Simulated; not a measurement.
Given this structure:

```xyz
6
Lattice="3.7461 0.0000 0.0000 0.0000 3.8692 0.0000 0.0000 0.0000 5.2392" Properties=species:S:1:pos:R:3 pbc="T T T"
Co    0.0000    0.0000    0.0000
Si    0.0000    1.9346    1.2883
Si    0.0000    1.9346    3.9510
Co    1.8731    1.9346    2.6196
Si    1.8731    0.0000    3.9079
Si    1.8731    0.0000    1.3313
```

Give a crystallographic description of this input.

Answer. It has the composition CoSi₂. The lattice is body-centred orthorhombic and the space group Immm (No. 71). It has 6 atoms to the cell (2 Co, 4 Si). Co is linked to eight Si in a cubic arrangement at 2.30 to 2.32 Å. Each Si atom is coordinated by four Co in a tetrahedral arrangement at 2.30 to 2.32 Å. The bonds build a three-dimensional framework.

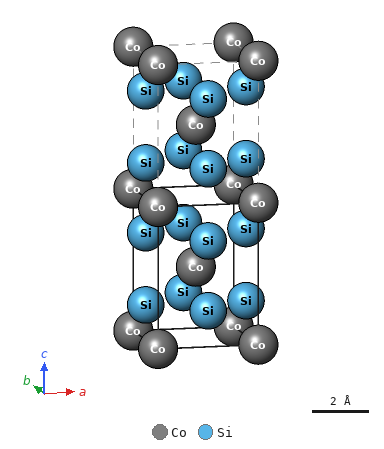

An orthographic spheres-only view of the structure, slightly off an axis. The picture spans 1×1×2 cells, one conventional unit cell being drawn with solid lines.

The model was built from a structure based on an entry of the Crystallography Open Database. It was relaxed with DFT PBEsol, scalar-relativistic, plane waves, PAW under a constraint or pressure on the cell, so some stress remains.

Timing: the PBEsol cell relaxation behind this (6 atoms in its input) took 63 s (wall time) on one thread (processor not recorded). The program was a development build.
